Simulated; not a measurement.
## In4P5: one change and its effect

System: In4P5 (slab, 9 atoms in the cell).
Method of run A: DFT PBE, scalar-relativistic, plane waves, PAW, no spin polarisation.

The structure derives from an entry of the Crystallography Open Database. Text and figures count atoms from 1; the logs count them from 0 in places.

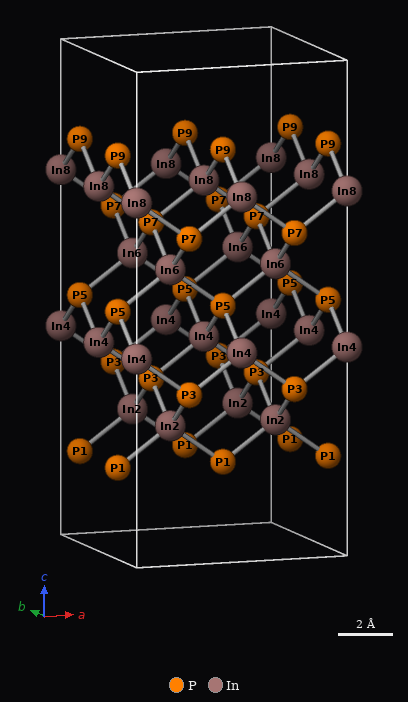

**Figure 1.** The structure (ball-and-stick view of the 2 × 2 repeat of the cell, with the vacuum cut short, seen slightly off an axis; atoms are numbered from 1 in the order of the input). An atom can appear more than once, as a periodic image.

Input, run A:
```yaml
crystal:
  lattice:
    - [4.2144047934, 0.0, 0.0]
    - [0.0, 4.2144047934, 0.0]
    - [0.0, 0.0, 26.9201368324]
  atoms:
    - { symbol: P, position: [0.0, 0.5, 0.2786018528] }
    - { symbol: In, position: [0.5, 0.5, 0.3339513896] }
    - { symbol: P, position: [0.5, 0.0, 0.3893009264] }
    - { symbol: In, position: [0.0, 0.0, 0.4446504632] }
    - { symbol: P, position: [0.0, 0.5, 0.5] }
    - { symbol: In, position: [0.5, 0.5, 0.5553495368] }
    - { symbol: P, position: [0.5, 0.0, 0.6106990736] }
    - { symbol: In, position: [0.0, 0.0, 0.6660486104] }
    - { symbol: P, position: [0.0, 0.5, 0.7213981472] }
basis:
  ecutwfc: 420
kpoints:
  mp_grid: { grid: [8, 8, 1] }
hamiltonian:
  xc: pbe
scf:
  occupations: { method: methfessel_paxton, width: 0.2 }
output:
  forces: true
  stress: true
  eigenvalues: true
efield:
  axis: 3
  dipole_correction: true
  ramp_width: 0.04
```

Command:
```bash
dft run input.yaml --threads 1 --pin off --max-ram 2560MiB --backend cpu --events-out ev --progress --plain --runs-dir out
```

Hardware: 1 thread of Intel Xeon @ 2.70GHz, 189 GiB of memory available, shared host.

Output, shortened to warnings, some set-up lines, iterations and results (run A):
```
Basis set: ecut = 420 eV, 9213 PW (Γ), exchange–correlation on 60×60×360 points (8 copies of the dense FFT grid, shifted against one another)
Symmetry: 4 space group operations
k-points: 25 of 64
Initial density: superposition of atomic densities (neutral atoms: chi_scale 0, normalization atom), corrected by the library's trained network
[...]
SCF iter   1: F=—  HF=-26167.592341 eV  |F-HF|=—  |Δ(HF+E_count)|=         —  Δρ=2.71e-3  dr2=1.10e-1  ethr=1.77e-3  p=0.000 e·Å  D=7.67e-14 V/Å  ΔV_dip=-0.00 eV  …
SCF iter   2: F=—  HF=-26167.572755 eV  |F-HF|=—  |Δ(HF+E_count)|=   1.96e-2  S|Δr|=    0.00e0  Δρ=1.38e-3  dr2=1.11e-2  ethr=1.42e-4  p=-0.000 e·Å  D=-3.32e-5 V/Å  …
SCF iter   3: F=—  HF=-26167.573822 eV  |F-HF|=—  |Δ(HF+E_count)|=   1.07e-3  S|Δr|=    0.00e0  Δρ=4.56e-4  dr2=6.91e-3  ethr=1.44e-5  p=-0.000 e·Å  D=-1.05e-5 V/Å  …
SCF iter   4: F=—  HF=-26167.573477 eV  |F-HF|=—  |Δ(HF+E_count)|=   3.45e-4  S|Δr|=    0.00e0  Δρ=1.84e-4  dr2=6.79e-4  ethr=8.98e-6  p=-0.000 e·Å  D=-6.10e-6 V/Å  …
SCF iter   5: F=—  HF=-26167.573407 eV  |F-HF|=—  |Δ(HF+E_count)|=   7.07e-5  S|Δr|=    0.00e0  Δρ=9.02e-5  dr2=1.60e-4  ethr=8.82e-7  p=-0.000 e·Å  D=-1.27e-7 V/Å  …
SCF iter   6: F=—  HF=-26167.573386 eV  |F-HF|=—  |Δ(HF+E_count)|=   2.10e-5  S|Δr|=    0.00e0  Δρ=3.09e-5  dr2=1.94e-5  ethr=2.08e-7  p=-0.000 e·Å  D=-1.50e-7 V/Å  …
SCF iter   7: F=—  HF=-26167.573322 eV  |F-HF|=—  |Δ(HF+E_count)|=   6.40e-5  S|Δr|=    0.00e0  Δρ=8.96e-6  dr2=4.80e-7  ethr=2.52e-8  p=-0.000 e·Å  D=-5.82e-8 V/Å  …
SCF iter   8: F=-26167.573323 eV  HF=-26167.573322 eV  |F-HF|=9.19e-8  |Δ(HF+E_count)|=   8.00e-7  S|Δr|=    0.00e0  Δρ=2.45e-6  dr2=3.73e-8  ethr=1.30e-10  p=-0.000 e·Å  …
SCF 1 converged in 8 iterations: F = -26167.573323 eV  dr2 = 3.73e-8
SCF converged after 8 iterations
Stability not checked: this state was not tested for a lower state beside it, because cold or Methfessel-Paxton smearing, or corrected tetrahedra, fill the levels in a way that the test cannot read (fill_not_monotonic; see scf.lower_state_search)
Free energy (F): -26167.573323 eV
Harris-Foulkes:  -26167.573322 eV  (|F-HF|=9.19e-8)
Internal energy: -26167.568175 eV  (E = F + TS)
E sigma→0 (E₀):  -26167.572036 eV
Entropy (-TS):   -0.005148 eV (-0.572 meV/atom)
Fermi energy:    -0.201948 eV
Dipole field:    D = 0.000007 V/Å  (p = 0.000019 e·Å, saw-weighted, corrected)
Work function:   Φ+ = 6.1702 eV   Φ− = 6.1704 eV
Levels:          The Fermi level and band energies are counted from a zero that moves with the ramp; work functions are not
--- Per-component energies (eV) ---
  E_band       = -718.159764
  E_kinetic    = 1309.725774
  E_local      = -43633.888414  (includes V_loc(G=0)·N_el)
  E_nonlocal   = 1638.485060
  E_hartree    = 20955.688576
  E_xc         = -1159.455526
  E_vxc        = -688.823936  (∫ρ·V_xc dr)
  E_paw        = -19468.747690  (= ΣΔE_a)
  E_vpaw       = -1255.036543  (= ΣTr[D̂ρ^β])
  E_aug_tail   = 0.000117  (compensation charges beyond the density's cutoff)
  E_efield     = 0.000000  (sawtooth field / dipole correction)
  E_vefield    = 0.000000  (∫n·V_field dr)
  E_ewald      = 14190.623928
  E_smearing   = -0.005148  (= −TS)
  E_closure    = -0.000000  (closes the sum)
  Σ components = -26167.573323   (vs F -26167.573323, Δ=0.00e0)
--- Forces (eV/Å), atoms counted from 1 ---
  atom   1  P      0.00000000     0.00000000     0.18871466
  atom   2  In     0.00000000     0.00000000    -0.38495153
  atom   3  P      0.00000000     0.00000000     0.28535892
  atom   4  In     0.00000000     0.00000000    -0.13411900
  atom   5  P      0.00000000     0.00000000    -0.00000642
  atom   6  In     0.00000000     0.00000000     0.13412627
  atom   7  P      0.00000000     0.00000000    -0.28536924
  atom   8  In     0.00000000     0.00000000     0.38496389
  atom   9  P      0.00000000     0.00000000    -0.18871609
  max |Σ_I F_I| component: 1.46e-6 eV/Å
--- Stress (GPa, compression-positive) ---
       -0.745776       0.000000       0.000000
        0.000000      -0.745788       0.000000
        0.000000       0.000000      -0.036414
  P = ⅓ Tr σ = -0.5093 GPa (-5.093 kbar)
```

The input of run B differs as follows (lines with − go, lines with + come):
```diff
-  occupations: { method: methfessel_paxton, width: 0.2 }
+  occupations: { method: fermi_dirac, width: 0.3 }
```

Predict how the results change.

The energy of run B (smearing taken to zero) is 14.1 meV per atom lower, which measures how much it depends on this numerical setting. The largest force goes from 0.385 to 0.435 eV/Å. The work function goes from 6.17 to 5.91 eV. The number of SCF iterations is the same.

Output, shortened to warnings, some set-up lines, iterations and results (run B):
```
Basis set: ecut = 420 eV, 9213 PW (Γ), exchange–correlation on 60×60×360 points (8 copies of the dense FFT grid, shifted against one another)
Symmetry: 4 space group operations
k-points: 25 of 64
Initial density: superposition of atomic densities (neutral atoms: chi_scale 0, normalization atom), corrected by the library's trained network
[...]
SCF iter   1: F=—  HF=-26168.399595 eV  |F-HF|=—  |Δ(HF+E_count)|=         —  Δρ=2.36e-3  dr2=4.20e-2  ethr=1.77e-3  p=0.000 e·Å  D=7.67e-14 V/Å  ΔV_dip=-0.00 eV  …
SCF iter   2: F=—  HF=-26168.396715 eV  |F-HF|=—  |Δ(HF+E_count)|=   2.88e-3  Δρ=1.33e-3  dr2=1.19e-2  ethr=5.45e-5  p=-0.000 e·Å  D=-3.04e-5 V/Å  ΔV_dip=0.00 eV  …
SCF iter   3: F=—  HF=-26168.395086 eV  |F-HF|=—  |Δ(HF+E_count)|=   1.63e-3  Δρ=2.08e-4  dr2=1.18e-3  ethr=1.54e-5  p=-0.000 e·Å  D=-6.01e-6 V/Å  ΔV_dip=0.00 eV  …
SCF iter   4: F=—  HF=-26168.395084 eV  |F-HF|=—  |Δ(HF+E_count)|=   2.45e-6  Δρ=9.45e-5  dr2=8.07e-5  ethr=1.53e-6  p=-0.000 e·Å  D=-1.57e-6 V/Å  ΔV_dip=0.00 eV  …
SCF iter   5: F=—  HF=-26168.395020 eV  |F-HF|=—  |Δ(HF+E_count)|=   6.37e-5  Δρ=3.98e-5  dr2=1.30e-5  ethr=1.05e-7  p=0.000 e·Å  D=5.81e-7 V/Å  ΔV_dip=-0.00 eV  …
SCF iter   6: F=—  HF=-26168.395019 eV  |F-HF|=—  |Δ(HF+E_count)|=   1.51e-6  Δρ=1.17e-5  dr2=1.59e-6  ethr=1.68e-8  p=0.000 e·Å  D=6.77e-7 V/Å  ΔV_dip=-0.00 eV  …
SCF iter   7: F=—  HF=-26168.395019 eV  |F-HF|=—  |Δ(HF+E_count)|=   4.33e-7  Δρ=5.63e-6  dr2=2.00e-7  ethr=2.06e-9  p=0.000 e·Å  D=1.04e-7 V/Å  ΔV_dip=-0.00 eV  …
SCF iter   8: F=-26168.395019 eV  HF=-26168.395019 eV  |F-HF|=1.71e-9  |Δ(HF+E_count)|=   3.57e-8  Δρ=1.55e-6  dr2=1.36e-8  ethr=1.30e-10  p=0.000 e·Å  D=2.44e-7 V/Å  …
SCF 1 converged in 8 iterations: F = -26168.395019 eV  dr2 = 1.36e-8
SCF converged after 8 iterations
Free energy (F): -26168.395019 eV
Harris-Foulkes:  -26168.395019 eV  (|F-HF|=1.71e-9)
Internal energy: -26167.003745 eV  (E = F + TS)
E sigma→0 (E₀):  -26167.699382 eV
Entropy (-TS):   -1.391274 eV (-154.586 meV/atom)
Fermi energy:    0.040934 eV
Dipole field:    D = 0.000004 V/Å  (p = 0.000009 e·Å, saw-weighted, corrected)
Work function:   Φ+ = 5.9053 eV   Φ− = 5.9054 eV
Levels:          The Fermi level and band energies are counted from a zero that moves with the ramp; work functions are not
--- Per-component energies (eV) ---
  E_band       = -717.718135
  E_kinetic    = 1310.558264
  E_local      = -43634.140159  (includes V_loc(G=0)·N_el)
  E_nonlocal   = 1638.718446
  E_hartree    = 20955.488456
  E_xc         = -1159.526868
  E_vxc        = -688.892548  (∫ρ·V_xc dr)
  E_paw        = -19468.725931  (= ΣΔE_a)
  E_vpaw       = -1254.940057  (= ΣTr[D̂ρ^β])
  E_aug_tail   = 0.000117  (compensation charges beyond the density's cutoff)
  E_efield     = 0.000000  (sawtooth field / dipole correction)
  E_vefield    = 0.000000  (∫n·V_field dr)
  E_ewald      = 14190.623928
  E_smearing   = -1.391274  (= −TS)
  E_closure    = 0.000000  (closes the sum)
  Σ components = -26168.395019   (vs F -26168.395019, Δ=0.00e0)
--- Forces (eV/Å), atoms counted from 1 ---
  atom   1  P      0.00000000     0.00000000     0.19013835
  atom   2  In     0.00000000     0.00000000    -0.43494066
  atom   3  P      0.00000000     0.00000000     0.27409332
  atom   4  In     0.00000000     0.00000000    -0.09932448
  atom   5  P      0.00000000     0.00000000    -0.00000923
  atom   6  In     0.00000000     0.00000000     0.09932942
  atom   7  P      0.00000000     0.00000000    -0.27409335
  atom   8  In     0.00000000     0.00000000     0.43494105
  atom   9  P      0.00000000     0.00000000    -0.19013610
  max |Σ_I F_I| component: 1.68e-6 eV/Å
--- Stress (GPa, compression-positive) ---
       -0.491813       0.000000       0.000000
        0.000000      -0.491822       0.000000
        0.000000       0.000000       0.095287
  P = ⅓ Tr σ = -0.2961 GPa (-2.961 kbar)
```

The two runs side by side:

```tsv
quantity	run A	run B
outcome	converged	converged
free energy per atom (eV)	−2907.5081	−2907.5994
energy per atom, smearing taken to zero (eV)	−2907.5080	−2907.5222
gap on the mesh (eV)	0.00	0.00
work function (eV)	6.17	5.91
largest force (eV/Å)	0.385	0.435
SCF iterations	8	8
irreducible k-points	25	25
plane waves at Γ	9213	9213
wall time (shared host)	62 s	65 s
```
